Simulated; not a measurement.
**Mn2B: density, localisation and related maps**

```xyz
12
Lattice="4.1411 0.0000 0.0000 0.0000 5.0650 0.0000 0.0000 0.0000 5.0651" Properties=species:S:1:pos:R:3 pbc="T T T"
Mn    1.0353    3.3369    2.0842
Mn    3.1058    0.8044    4.6168
Mn    3.1058    1.7281    2.0842
Mn    1.0353    4.2606    4.6168
Mn    1.0353    1.7281    0.4483
Mn    3.1058    4.2606    2.9809
Mn    1.0353    0.8044    2.9809
Mn    3.1058    3.3369    0.4483
B     0.0000    0.0000    1.2663
B     2.0705    2.5325    3.7988
B     2.0705    0.0000    1.2663
B     0.0000    2.5325    3.7988
```

Space group Ibam; a structure taken from a database or generated by program, which may or may not match a known phase; spin-polarised.

Level of theory: DFT PBE, scalar-relativistic, plane waves, PAW.

Core electrons are frozen (PAW), and the valence fields are smoothed inside the atomic spheres.

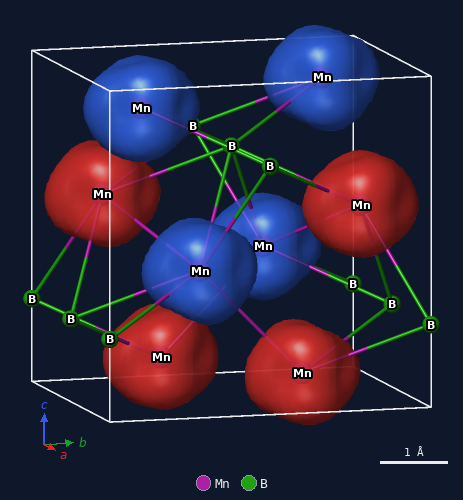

Figure 1. Isosurfaces of the spin density at +0.08 (blue) and −0.08 e/Å³ (red), seen slightly off an axis. Sticks mark near contacts.

Q: Where is the spin, and how is it ordered?

A: The largest spin moments sit on Mn: +0.8 μB (×4) and −0.8 μB (×4) in one cell of 12 atoms: antiferromagnetic in this solution, which needn't be the ground state, with every nearest magnetic neighbour opposed. The cell of the calculation (6 atoms) carries 0.0 μB of net spin moment.

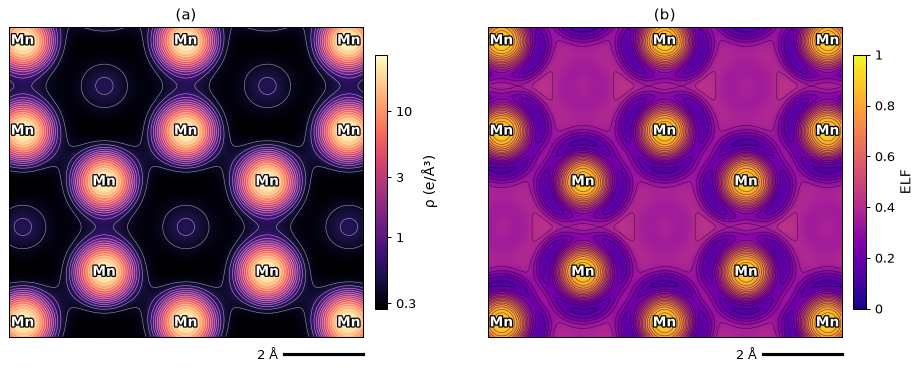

Figure 2. (a) valence electron density; (b) ELF on the (011̄) plane of the cell of the magnetic structure.

Q: Read the bonding off the picture.

A:
- The plane passes through Mn nuclei.
- Mn–Mn (2.29 Å): the density is about 0.54 e/Å³ at the midpoint; the ELF is about 0.40 at the midpoint.
- Mn–Mn (2.44 Å): ρ is about 0.41 e/Å³ halfway; the ELF is about 0.35 at the midpoint.
- Between the atoms the lowest density in this plane is 0.27 e/Å³.
- The features right at Mn lie inside the PAW spheres, where the map follows smoothed inner orbitals and isn't to be read closely.

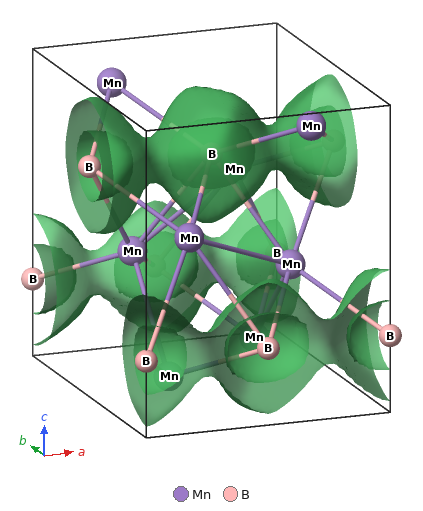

Figure 3. Isosurface of the ELF at 0.55 (green), seen slightly off an axis. Core shells and regions of very low density are left out. Sticks mark near contacts.

Q: Identify the bonds, lone pairs and shells in this picture.

A: At this value the surface marks out channels that run through the cell in one direction, counted in one cell of 12 atoms. Regions shared between cells count once. Profiles from the grid: Mn–B (2.16 Å): the ELF peaks at about 0.65 in the valence shell of B, 0.8 Å from its nucleus, and is about 0.30 at the midpoint.

Q: Does the calculation make it a metal, or give it a gap?

A: It is metallic or semimetallic at this level of theory: no gap opens.

Cost: the PBE cell relaxation behind this (6 atoms in its input) took 5.3 min of wall time on one thread of Intel Xeon 6975P-C (Granite Rapids), with a peak memory of 1.2 GiB. The command was `dft run input.yaml --threads 1 --pin off --max-ram 2560MiB --backend cpu --events-out ev --progress --plain --runs-dir out`. The host was shared with other jobs. The program was a development build.
